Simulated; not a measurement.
The cell of SiO$_{2}$ (P3_221). Origin of the cell: the end point of a relaxation with the program, DFT, PBE, plane waves, PAW.

```cif
data_structure
_symmetry_space_group_name_H-M 'P 1'
_symmetry_Int_Tables_number 1
_cell_length_a 5.0183
_cell_length_b 5.0183
_cell_length_c 5.5089
_cell_angle_alpha 90.000
_cell_angle_beta 90.000
_cell_angle_gamma 120.000
_cell_volume 120.15
loop_
_atom_site_label
_atom_site_type_symbol
_atom_site_fract_x
_atom_site_fract_y
_atom_site_fract_z
_atom_site_occupancy
Si1 Si 0.47637 0.00000 0.66667 1
Si2 Si 0.00000 0.47637 0.33333 1
Si3 Si 0.52363 0.52363 0.00000 1
O1 O 0.41441 0.25613 0.79428 1
O2 O 0.74387 0.15828 0.46094 1
O3 O 0.84172 0.58559 0.12761 1
O4 O 0.25613 0.41441 0.20572 1
O5 O 0.15828 0.74387 0.53906 1
O6 O 0.58559 0.84172 0.87239 1
```

At each point the valence sum V of a Li+ ion is computed from the anions within 5 Å (s = exp((R0 − d)/b), R0 fitted to published crystal structures with b = 0.37 Å; R0: Li+–O 1.449 Å). Points too close to the other cations are excluded (2.0 Å from Si). Li+ is a guest here, not part of the formula. This is an empirical screen for pathways, not an energy calculation.

Q: Along which directions could Li+ move by this screen?

A: Already below about 0.06 v.u. the regions form a three-dimensional network. These are grid estimates, good to about 0.1 v.u.

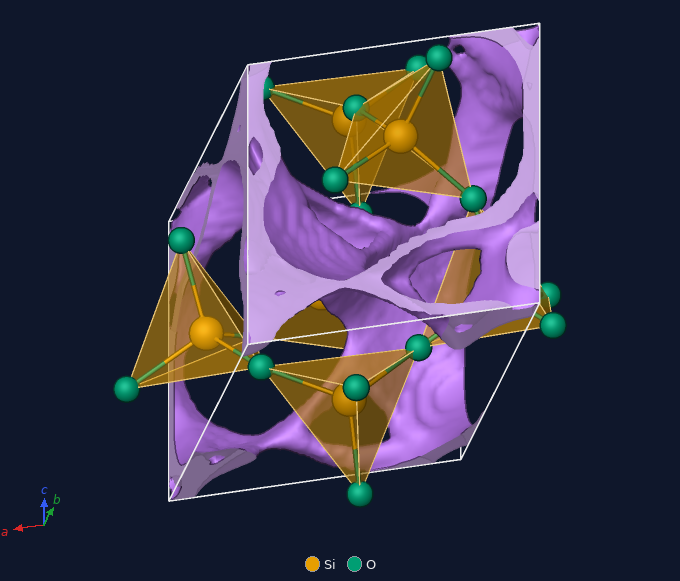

Bond-valence mismatch map for Li+ in SiO2 in space group P3_221: the purple surface encloses the points where |V − 1| < 0.1 v.u. (1×1×1 cells, view from a free direction). Pale faces close the region where the drawn box cuts it. At this level they form a three-dimensional network.

Run time: the PBE relaxation behind this (9 atoms in its input) took 14 s of wall time on 4 threads of Intel Xeon Platinum 8488C (Sapphire Rapids), with a peak memory of 0.44 GiB. Command: `dft run input.yaml --threads 4 --pin off --max-ram 7372MiB --backend cpu --events-out ev --progress --plain --runs-dir out`. The host was shared with other jobs. The program was a development build.
